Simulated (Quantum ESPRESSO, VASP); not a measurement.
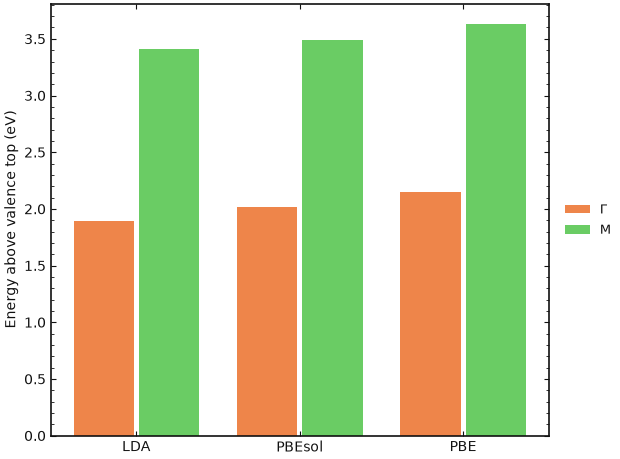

Lowest conduction level at each named k point, counted from the valence-band top at Γ, by several methods on one cell of wurtzite ZnS, space group P6_3mc (No. 186), 4 atoms in the cell; a = 3.836 Å, c = 6.275 Å (hexagonal axes). All runs are without spin-orbit coupling and carry no moments.

| method | program | Γ (eV) | M (eV) |
| --- | --- | --- | --- |
| LDA | Quantum ESPRESSO | 1.89 | 3.41 |
| PBEsol | Quantum ESPRESSO | 2.02 | 3.49 |
| PBE | Quantum ESPRESSO | 2.15 | 3.63 |

Question: Estimate the r2SCAN values. It was run as: r2SCAN, VASP PAW PBE potentials, release 64 (Zn, S), 8×8×5 k mesh, 520 eV cutoff, Fermi-Dirac smearing of 0.05 eV (VASP 6.6.1).

Answer: A meta-GGA of this kind opens the gap over the LDA and GGA values shown, the highest of which is 2.15 eV (PBE) at Γ. r2SCAN gives 2.73 eV at Γ and 4.01 eV at M, which is +0.58 eV from PBE at Γ.

Question: How do the methods rank at Γ?

Answer: From low to high: LDA 1.89, PBEsol 2.02, PBE 2.15, r2SCAN 2.73 eV.

Question: Do the methods agree on which of these conduction levels is lowest?

Answer: Yes: all put it at Γ.

Settings. LDA: GBRV 1.5 LDA, 8×8×5 k mesh, 762 eV cutoff, Fermi-Dirac smearing of 0.05 eV (Quantum ESPRESSO 7.5). PBEsol: GBRV 1.5 PBEsol, 8×8×5 k mesh, 762 eV cutoff, Fermi-Dirac smearing of 0.05 eV (Quantum ESPRESSO 7.5). PBE: SSSP 1.3 efficiency PBE, 8×8×5 k mesh, 748 eV cutoff, Fermi-Dirac smearing of 0.05 eV (Quantum ESPRESSO 7.5).

The runs come from different programs, which adds differences of its own. LDA, GGA and most meta-GGA functionals understate gaps. The usual form of ZnS is zincblende, though both occur. r2SCAN: the PAW data sets were made with another functional.

Wall times: PBEsol single point in Quantum ESPRESSO, 42 s on 2 MPI ranks; PBE single point in Quantum ESPRESSO, 46 s on 2 MPI ranks; LDA single point in Quantum ESPRESSO, 52 s on 2 MPI ranks. They ran on various AMD EPYC and Arm Neoverse processors. Each time covers all that its run computed. The hosts were shared with other jobs.
